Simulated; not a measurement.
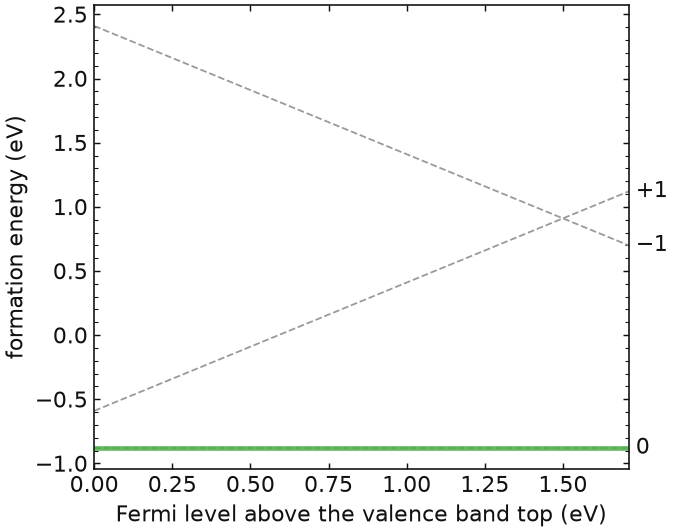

The plot gives the computed formation energy of each charge state against the Fermi level for substitution (removed Ga, added Y) in GaN. The thick line follows the lowest charge state; the axis spans the host's computed gap.

Cell as given: a = 3.218 Å, b = 3.218 Å, c = 5.243 Å, α = 90.00°, β = 90.00°, γ = 120.00°; 4 atoms.

Computed with an electronic-structure code: charge states of a point defect in a periodic supercell, each relaxed, energies over the elements' standard states with the Fermi level at the host's valence band top, point-charge and potential alignment terms added, no band filling term, levels over that top; plane waves with PAW datasets; energies extrapolated to zero smearing. Level: PBE, allowed.

host atoms in supercell 36; wave cutoff 420 eV; k mesh 2×2×2; occupations Gaussian; smearing width 0.01 eV; k shift (0.5, 0.5, 0.5) (mesh steps); start displacement 0.05 Å; defect kind substitution; removed element Ga; added element Y; defect place (0.6667, 0.3333, 0.4991) (fraction of the host cell vector); host gap 1.71 eV; static dielectric xx yy zz (10.49, 10.49, 11.69).

**Where do the charge transition levels lie?**

Of the charges run, 0 is the lowest at every Fermi level in the gap, so no transition level between them lies inside it.

**Which charge is stable in p-type, intrinsic and n-type conditions?**

Of the charges run, the lowest is 0 at the valence band top, 0 at mid-gap and 0 at the conduction band bottom, 1.71 eV higher.

Limits of the calculation: bands overlap; charged cell in a neutralising background; coarse k mesh; fractional moment from partly filled bands; narrow smearing for a metal; random start near the defect, other minima possible; small supercell; starting moments lost.

The computed values:

```csv
charge,formation energy with the Fermi level at the valence band top (eV)
+1,-0.59
0,-0.88
-1,2.41
```

Wall times with 36 atoms in the input: PBE single point, 6.8 s; PBE relaxation (3 runs), 40 to 70 s each. They ran on 4 threads of Intel Xeon 6975P-C (Granite Rapids). Launch command: `dft run input.yaml --threads 4 --pin off --max-ram 10240MiB --backend cpu --events-out ev --progress --plain --runs-dir out`. Each time covers all that its run computed. The machines were shared with other jobs. The program was a development build.
